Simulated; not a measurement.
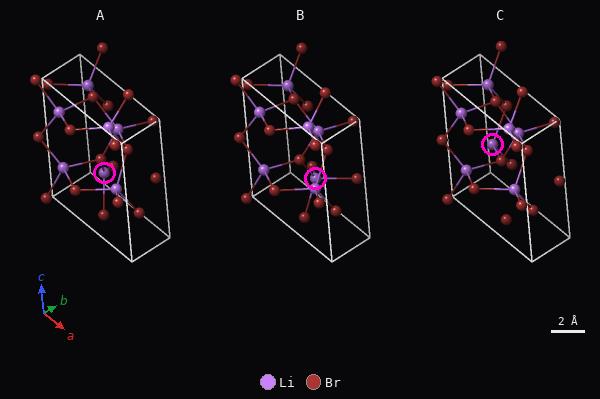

3 geometries from a converged minimum-energy path of a defect cell of composition Li7Br8 (cell charge −1) with a Li vacancy (15 atoms in the cell), shuffled. The picture is a ball-and-stick view of the reduced simulation cell (origin moved), seen slightly off an axis. The moving atom is ringed, with any periodic copies. Lengths and directions refer to the drawn axes. Bonds to atoms that aren't drawn are left out.

These are results of an electronic-structure code, DFT PBEsol, scalar-relativistic, plane waves, PAW, not measurements. Settings: plane-wave cutoff 420 eV; k-point mesh 4 × 4 × 4; Gaussian smearing 0.05 eV; 3 movable images; climbing image from the first iteration; force threshold 0.05 eV/Å; iteration limit 60.

**One of them is the converged climbing image. Which?**

A. In order along the path, whose images run from 0 to 4: B (image 2, +0.26 eV), A (image 3, +0.39 eV), C (image 4, 0.00 eV). It is a vacancy jump: a nearby atom moves into the empty site and leaves its own site empty. A Li atom travels furthest, 4.06 Å from end to end, roughly along [−3 0 1], on a path that bends up to 0.67 Å away from the straight line. At the highest image its nearest neighbour (Br) is 2.40 Å away, against 2.47 Å at the start, and the surrounding atoms stand up to 0.47 Å off the mean of their end positions.

Limits of the set-up: the periodic images lie only 7.8 Å apart, so the values are limited by the cell's size; the cell is charged, on a uniform background, and energies carry no finite-size correction.

The run took 12 min on 4 threads of Arm Neoverse V2, on a shared host, peak memory 2.8 GiB.
